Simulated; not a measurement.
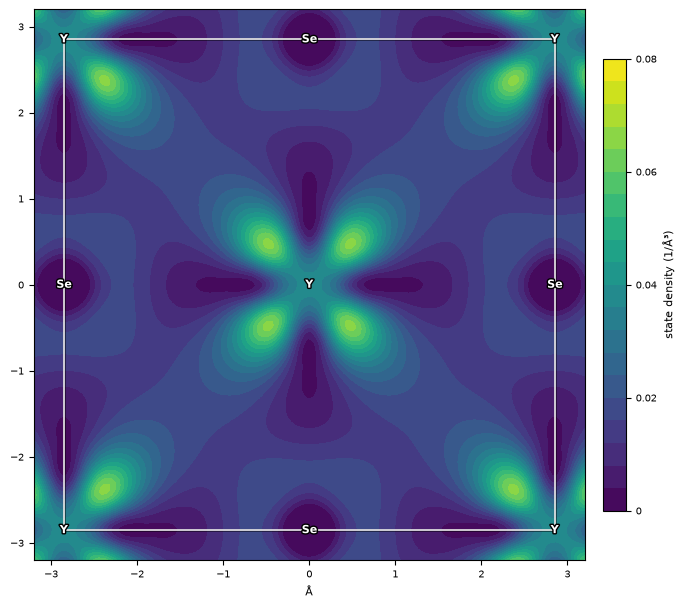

YSe. Density of the Kohn–Sham states from −1.2 to 0.0 eV about the Fermi level (the filled states just under the Fermi level), scaled to one electron a cell: a map on the (001) plane of the conventional cell.

Space group Fm-3m; the calculation finds a residual pressure of about 3 GPa at this fixed cell.

The calculation used DFT PBE, scalar-relativistic, plane waves, PAW.

In a PAW calculation such maps are meaningful between the atoms, not at the nuclei.

Describe these states.

Answer. Projected on a minimal set of atomic orbitals (Löwdin), they are Y 4d (85 %) and Se 4p (10 %).
In space (atomic cells sized by Bader volumes) the density divides as Se about 55 % and Y about 45 %. The two measures disagree here: the projection uses a minimal set of atomic orbitals, while the spatial cells share out diffuse density by volume.
It nearly vanishes midway along the shortest Se–Y contact.

Timing: of two timed runs behind this (inputs of 2 atoms), the shorter took 2.8 s of wall time and the longer 20 s, on one thread of Arm Neoverse N1. The hosts were shared, and the program was a development build.
